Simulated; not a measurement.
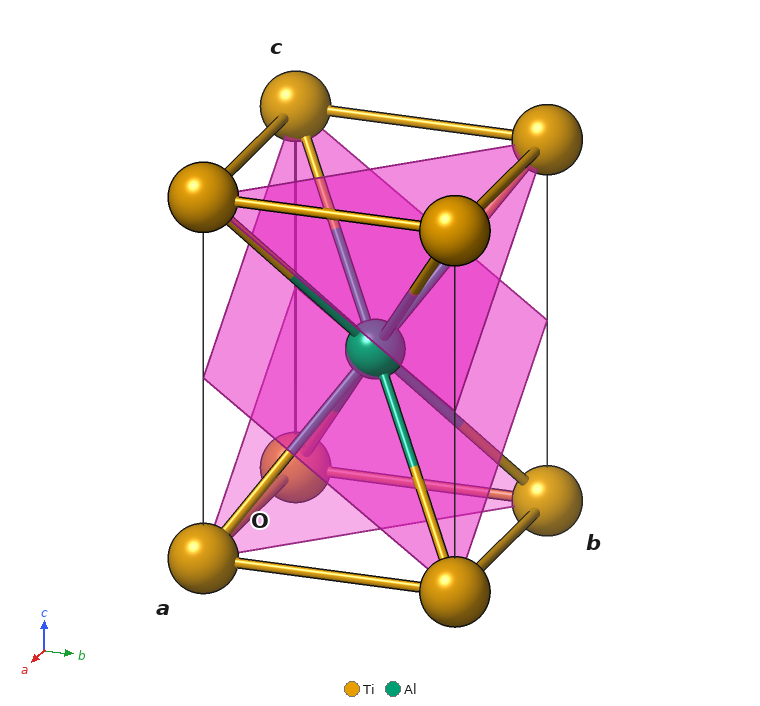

Crystal: TiAl, coordinates from a relaxation with DFT PBEsol, scalar-relativistic, plane waves, PAW; the starting structure was generated, so it need not be a known form of this composition. Every member of one family of equally spaced planes, hx + ky + lz = a whole number, that cuts the unit cell is shaded (one member passes through the origin O, touching the cell only at an edge or corner). Symmetry computed with spglib at a tolerance of 0.002 Å; standard conventional cell.

a = 2.794 Å, b = 2.794 Å, c = 4.040 Å, α = 90.00°, β = 90.00°, γ = 90.00°.

What are the Miller indices?

Answer. (1 1 2); the opposite sign names the same planes. The member next to the origin meets the axes a at 1, b at 1, c at 1/2.

What is the spacing?

Answer. d = 1.413 Å.

Which atoms of the cell lie in these planes (within 0.03 Å)?

Answer. The Ti atom, the Al atom.

The space group is No. 123, P4/mmm. How many reflections hkl are equivalent to this one (itself included), and does it occur?

Answer. 8 reflections are equivalent in the Laue class 4/mmm. The space group allows the reflection.

Timing: the PBEsol cell relaxation behind this (2 atoms in its input) took 34 s of wall time on one thread (processor not recorded). The program was a development build.
